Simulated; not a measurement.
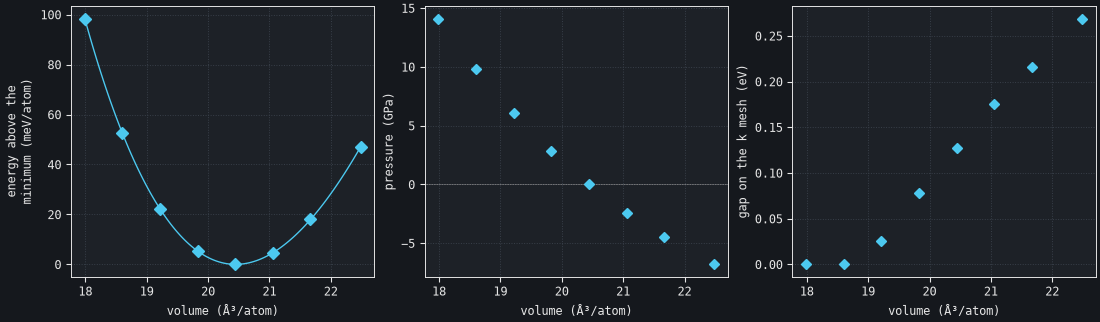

Caption: Energy above the minimum, pressure and gap on the k mesh against volume for Si, space group C2/m (No. 12).

A third-order Birch–Murnaghan fit gives V0 = 20.45 Å³/atom, B0 = 86.7 GPa and B′ = 3.9. The energy above the minimum is 98.4 meV/atom at volume 17.990 Å³/atom and 47.1 meV/atom at 22.487 Å³/atom; the lowest computed point is at volume 20.443 Å³/atom (0.0 meV/atom), in a single well. The pressure falls from 14.12 GPa at volume 17.990 Å³/atom to −6.80 GPa at 22.487 Å³/atom, and changes sign near 20.45 Å³/atom. The gap on the k mesh is zero at volume 17.990 Å³/atom and 18.603 Å³/atom and open elsewhere, at most 0.269 eV at 22.487 Å³/atom.

Calculation: third-order Birch-Murnaghan fit to density functional energies at scaled volumes of the given relaxed cell, shape and atoms relaxed at each volume; energies count from the fitted minimum; plane waves with PAW datasets, Γ-centred k mesh. Level: LDA, no spin polarisation.

- wave cutoff: 420 eV
- k mesh: 10×10×6
- occupations: Gaussian
- smearing width: 0.01 eV

Cell as given: a = 7.119 Å, b = 7.119 Å, c = 6.291 Å, α = 96.48°, β = 96.48°, γ = 31.10°; 8 atoms.

Limits of the calculation: a crossing between the sampled k points may be missed; narrow smearing for a metal.

Wall times with 8 atoms in the input, where recorded: LDA cell relaxation, 42 s on 2 threads of Intel Xeon 6975P-C (Granite Rapids); LDA fixed-volume relaxation (7 runs), 43 to 69 s each on 2 threads of virtual AMD Turin (Zen 5). The times give a sense of scale, and aren't a controlled comparison. The hosts were shared, so the times are rough. The program was a development build.
